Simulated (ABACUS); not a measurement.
## Electronic-structure run of AlN (part 2 of 2)

AlN (F-43m, 2 atoms in the cell); Kohn-Sham DFT of a periodic cell, PBEsol, PseudoDojo NC SR 0.4.1 PBEsol standard, no spin polarisation (ABACUS 3.10.1); cutoff 1142.88 eV, 8×8×8 k-mesh, fermi-dirac of 0.05 eV. The structure derives from a Materials Project entry.

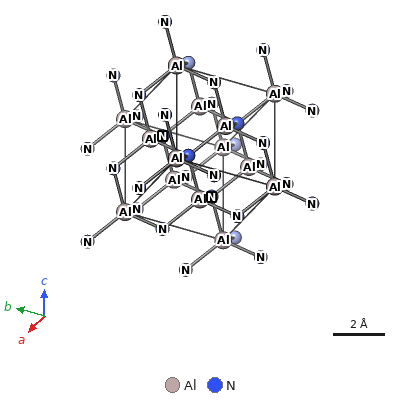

*The structure as given in the input (ball-and-stick view of the cell 4 times as large as that of the calculation, set on its symmetry axes, seen at an oblique angle; neighbours outside the cell are drawn fainter).*

What the program printed, continued:
```
 PW ALGORITHM --------------- ION=   1  ELEC=   4--------------------------------

 Density error is 0.000204202693947
                          Error Threshold = 2.997574117e-05
----------------------------------------------------------
     Energy           Rydberg                 eV
----------------------------------------------------------
 E_KohnSham     -25.5267145750       -347.3087694390
 E_Harris       -25.5084375706       -347.0600980371
 E_Fermi        0.6302476743         8.5749595218
----------------------------------------------------------

 PW ALGORITHM --------------- ION=   1  ELEC=   5--------------------------------

 Density error is 2.18628972771e-05
                          Error Threshold = 2.55253367434e-06
----------------------------------------------------------
     Energy           Rydberg                 eV
----------------------------------------------------------
 E_KohnSham     -25.5267153002       -347.3087793071
 E_Harris       -25.5209074646       -347.2297596496
 E_Fermi        0.6302104411         8.5744529384
----------------------------------------------------------

 PW ALGORITHM --------------- ION=   1  ELEC=   6--------------------------------

 Density error is 2.03243609923e-07
                          Error Threshold = 2.73286215964e-07
----------------------------------------------------------
     Energy           Rydberg                 eV
----------------------------------------------------------
 E_KohnSham     -25.5267180759       -347.3088170725
 E_Harris       -25.5278367837       -347.3240378727
 E_Fermi        0.6302688347         8.5752474236
----------------------------------------------------------

 PW ALGORITHM --------------- ION=   1  ELEC=   7--------------------------------

 Density error is 4.73924041947e-08
                          Error Threshold = 2.54054512404e-09
----------------------------------------------------------
     Energy           Rydberg                 eV
----------------------------------------------------------
 E_KohnSham     -25.5267181168       -347.3088176288
 E_Harris       -25.5270195606       -347.3129189814
 E_Fermi        0.6302414102         8.5748742937
----------------------------------------------------------

 PW ALGORITHM --------------- ION=   1  ELEC=   8--------------------------------

 Density error is 5.81880217201e-11
                          Error Threshold = 5.92405052434e-10
----------------------------------------------------------
     Energy           Rydberg                 eV
----------------------------------------------------------
 E_KohnSham     -25.5267181212       -347.3088176887
 E_KS(sigma->0) -25.5267181212       -347.3088176887
 E_Harris       -25.5267340627       -347.3090345835
 E_band         1.0600723170         14.4230238035
 E_one_elec     -0.8810220593        -11.9869200707
 E_Hartree      5.5657447498         75.7258422114
 E_xc           -8.4114816126        -114.4440785541
 E_Ewald        -21.7999591991       -296.6036612753
 E_entropy(-TS) -0.0000000000        -0.0000000000
 E_descf        0.0000000000         0.0000000000
 E_exx          0.0000000000         0.0000000000
 E_Fermi        0.6302412377         8.5748719472
----------------------------------------------------------

 charge density convergence is achieved
 final etot is -347.30881769 eV
 EFERMI = 8.5748719472 eV
The vacuum level is 5.115524934 eV

 STATE ENERGY(eV) AND OCCUPATIONS    NSPIN == 1
 1/29 kpoint (Cartesian) = 0.0000 0.0000 0.0000 (461 pws)
       1       -8.09039     0.00390625
       2        6.86299     0.00390625
       3        6.86299     0.00390625
       4        6.86299     0.00390625
       5        10.9813    4.89218e-24
       6        19.3340        0.00000
       7        19.3340        0.00000
       8        19.3340        0.00000
       9        24.5137        0.00000
      10        24.5137        0.00000
      11        25.7936        0.00000
      12        25.7936        0.00000
      13        25.7936        0.00000
      14        27.7672        0.00000

 2/29 kpoint (Cartesian) = 0.028617 0.028617 0.028617 (461 pws)
       1       -7.86057      0.0312500
       2        5.66986      0.0312500
       3        6.78337      0.0312500
       4        6.78337      0.0312500
       5        11.9256    2.46131e-31
       6        18.7538        0.00000
       7        19.5029        0.00000
       8        19.5029        0.00000
       9        22.9350        0.00000
      10        22.9350        0.00000
      11        24.7242        0.00000
      12        28.2972        0.00000
      13        28.2972        0.00000
      14        29.6190        0.00000

 3/29 kpoint (Cartesian) = 0.057235 0.057235 0.057235 (462 pws)
       1       -7.22843      0.0312500
       2        3.57081      0.0312500
       3        6.60426      0.0312500
       4        6.60426      0.0312500
       5        13.2342    1.05752e-42
       6        17.7267    1.00770e-81
       7        19.0918        0.00000
       8        19.0918        0.00000
       9        23.0540        0.00000
      10        23.0540        0.00000
      11        23.9294        0.00000
      12        31.3019        0.00000
      13        31.3019        0.00000
      14        32.4437        0.00000

 4/29 kpoint (Cartesian) = 0.085852 0.085852 0.085852 (458 pws)
       1       -6.42461      0.0312500
       2        1.72785      0.0312500
       3        6.44117      0.0312500
       4        6.44117      0.0312500
       5        13.9483    6.63707e-49
       6        16.9248    9.29491e-75
       7        18.2485    2.95408e-86
       8        18.2485    2.95408e-86
       9        24.2172        0.00000
      10        25.0598        0.00000
      11        25.0598        0.00000
      12        31.8534        0.00000
      13        31.8534        0.00000
      14        32.9984        0.00000

 5/29 kpoint (Cartesian) = 0.11447 0.11447 0.11447 (456 pws)
       1       -6.00305      0.0156250
       2       0.939243      0.0156250
       3        6.37770      0.0156250
       4        6.37770      0.0156250
       5        14.1459    6.37662e-51
       6        16.6063    2.71407e-72
       7        17.9099    1.28994e-83
       8        17.9099    1.28994e-83
       9        24.6578        0.00000
      10        26.7880        0.00000
      11        26.7880        0.00000
      12        30.4127        0.00000
      13        30.4127        0.00000
      14        32.3540        0.00000

 6/29 kpoint (Cartesian) = 0.0000 0.0000 0.057235 (462 pws)
       1       -7.78442      0.0234375
       2        5.71946      0.0234375
       3        6.54686      0.0234375
       4        6.54686      0.0234375
       5        12.1831    1.06887e-33
       6        18.4294    5.94471e-88
       7        19.7562        0.00000
       8        19.7562        0.00000
       9        20.5828        0.00000
      10        24.9843        0.00000
      11        26.7694        0.00000
      12        26.7694        0.00000
      13        27.8987        0.00000
      14        30.2460        0.00000

[... levels at 23 further k points ...]

------------------------------------------------------------------------------------------
 TOTAL-FORCE (eV/Angstrom)
------------------------------------------------------------------------------------------
                       Al1         0.0000000000         0.0000000000         0.0000000000
                        N1         0.0000000000         0.0000000000         0.0000000000
------------------------------------------------------------------------------------------

----------------------------------------------------------------
 TOTAL-STRESS (KBAR)
----------------------------------------------------------------
        12.0923897872        -0.0000000000         0.0000000000
        -0.0000000000        12.0923897872         0.0000000000
        -0.0000000000         0.0000000000        12.0923897872
----------------------------------------------------------------
 TOTAL-PRESSURE: 12.092390 KBAR

 --------------------------------------------
 !FINAL_ETOT_IS -347.3088176886777774 eV
 --------------------------------------------
```

Standard output:
```
ABACUS v3.10.1

               Atomic-orbital Based Ab-initio Computation at UStc

 UNIFORM GRID DIM        : 36 * 36 * 36
 UNIFORM GRID DIM(BIG)   : 36 * 36 * 36
 ---------------------------------------------------------
 Self-consistent calculations for electrons
 ---------------------------------------------------------
 SPIN    KPOINTS         PROCESSORS  THREADS
 1       29              4           4
 ---------------------------------------------------------
 Use plane wave basis
 ---------------------------------------------------------
 ELEMENT NATOM       XC
 Al      1
 N       1
 ---------------------------------------------------------
 Initial plane wave basis and FFT box
 ---------------------------------------------------------
 -------------------------------------------
 SELF-CONSISTENT :
 -------------------------------------------
 START CHARGE      : atomic
 ITER       ETOT/eV          EDIFF/eV         DRHO
 DA1     -3.44474085e+02   0.00000000e+00   5.6465e-01
 DA2     -3.46687190e+02  -2.21310414e+00   2.3775e-01
 DA3     -3.47301759e+02  -6.14569064e-01   2.3981e-03
 DA4     -3.47308769e+02  -7.01086585e-03   2.0420e-04
 DA5     -3.47308779e+02  -9.86803287e-06   2.1863e-05
 DA6     -3.47308817e+02  -3.77653960e-05   2.0324e-07
 DA7     -3.47308818e+02  -5.56320856e-07   4.7392e-08
 DA8     -3.47308818e+02  -5.98895348e-08   5.8188e-11
----------------------------------------------------------------
 TOTAL-STRESS (KBAR)
----------------------------------------------------------------
        12.0923897872        -0.0000000000         0.0000000000
        -0.0000000000        12.0923897872         0.0000000000
        -0.0000000000         0.0000000000        12.0923897872
----------------------------------------------------------------
 TOTAL-PRESSURE: 12.092390 KBAR
```

This output came from the following input.

Input:
```python
"""ABACUS run from a structure file: ASE reads it, the script writes STRU, KPT and INPUT."""
import re
import subprocess
from ase.io import read
from ase.units import Bohr

atoms = read("POSCAR")
atoms = atoms[(-atoms.numbers).argsort(kind="stable")]  # ABACUS lists atoms element by element
pseudo = {'Al': 'Al.upf', 'N': 'N.upf'}
orbital = {}
magmoms = None
kmesh = [8, 8, 8]
params = {
    'suffix': 'AlN',
    'calculation': 'scf',
    'basis_type': 'pw',
    'pseudo_dir': './',
    'symmetry': 1,
    'dft_functional': 'pbesol',
    'ecutwfc': 84,
    'pseudo_rcut': 10,
    'nspin': 1,
    'nbands': 14,
    'ks_solver': 'dav',
    'smearing_method': 'fd',
    'smearing_sigma': 0.00367493,
    'scf_thr': 1e-08,
    'scf_nmax': 100,
    'mixing_type': 'broyden',
    'mixing_beta': 0.7,
    'cal_force': 1,
    'cal_stress': 1,
    'out_chg': 1,
    'out_pot': 2,
    'out_elf': 1,
}

symbols = atoms.get_chemical_symbols()
elements = list(dict.fromkeys(symbols))
lines = ["ATOMIC_SPECIES"] + [f"{e} {atoms.get_masses()[symbols.index(e)]:.4f} {pseudo[e]}" for e in elements]
if orbital:
    lines += ["", "NUMERICAL_ORBITAL"] + [orbital[e] for e in elements]
lines += ["", "LATTICE_CONSTANT", f"{1 / Bohr:.10f}", "", "LATTICE_VECTORS"]
lines += [" ".join(f"{x:.10f}" for x in v) for v in atoms.cell]
lines += ["", "ATOMIC_POSITIONS", "Direct"]
for e in elements:
    lines += ["", e, "0.0", str(symbols.count(e))]
    for i, p in enumerate(atoms.get_scaled_positions(wrap=False)):
        if symbols[i] == e:
            mag = "" if magmoms is None else " mag " + " ".join(str(x) for x in (magmoms[i] if isinstance(magmoms[i], list) else [magmoms[i]]))
            lines.append(" ".join(f"{x:.10f}" for x in p) + " 1 1 1" + mag)
open("STRU", "w").write("\n".join(lines) + "\n")
open("KPT", "w").write("K_POINTS\n0\nGamma\n%d %d %d 0 0 0\n" % tuple(kmesh))
open("INPUT", "w").write("INPUT_PARAMETERS\n" + "".join(f"{k:<20s}{v}\n" for k, v in params.items()))

done = subprocess.run(['mpirun', '-np', '4', 'abacus'])
if done.returncode:
    raise SystemExit(done.returncode)
log = open("OUT.AlN/running_scf.log").read()
print("final energy (eV):", re.findall(r"FINAL_ETOT_IS (\S+)", log))
```

File POSCAR:
```
AlN
1.0
    0.0000000000      2.1839935596      2.1839935596
    2.1839935596      0.0000000000      2.1839935596
    2.1839935596      2.1839935596      0.0000000000
Al N
1 1
Direct
    0.0000000000      0.0000000000      0.0000000000
    0.2500000000      0.2500000000      0.2500000000
```

File INPUT:
```
INPUT_PARAMETERS
suffix              AlN
calculation         scf
basis_type          pw
pseudo_dir          ./
symmetry            1
dft_functional      pbesol
ecutwfc             84
pseudo_rcut         10
nspin               1
nbands              14
ks_solver           dav
smearing_method     fd
smearing_sigma      0.00367493
scf_thr             1e-08
scf_nmax            100
mixing_type         broyden
mixing_beta         0.7
cal_force           1
cal_stress          1
out_chg             1
out_pot             2
out_elf             1
```

File STRU:
```
ATOMIC_SPECIES
Al 26.9815 Al.upf
N 14.0070 N.upf

LATTICE_CONSTANT
1.8897261258

LATTICE_VECTORS
0.0000000000 2.1839935596 2.1839935596
2.1839935596 0.0000000000 2.1839935596
2.1839935596 2.1839935596 0.0000000000

ATOMIC_POSITIONS
Direct

Al
0.0
1
0.0000000000 0.0000000000 -0.0000000000 1 1 1

N
0.0
1
0.2500000000 0.2500000000 0.2500000000 1 1 1
```

File KPT:
```
K_POINTS
0
Gamma
8 8 8 0 0 0
```

Run as:
```bash
OMP_NUM_THREADS=1 python run_abacus.py > log
```

Summary:

```json
{"quantity": "outcome", "value": "converged"}
{"quantity": "space group (tolerance 0.01 Å)", "value": "F-43m (216)"}
{"quantity": "electrons treated", "value": "8"}
{"quantity": "free energy", "value": "−347.3088 eV"}
{"quantity": "Fermi energy of the self-consistent step", "value": "8.575 eV"}
{"quantity": "gap on the k-point mesh", "value": "3.19 eV"}
{"quantity": "pressure", "value": "1.21 GPa"}
{"quantity": "largest force (length of the vector)", "value": "under 0.001 eV/Å"}
{"quantity": "hardware", "value": "4 threads of AMD EPYC (Zen 5), 16 GiB of memory available, shared host"}
```
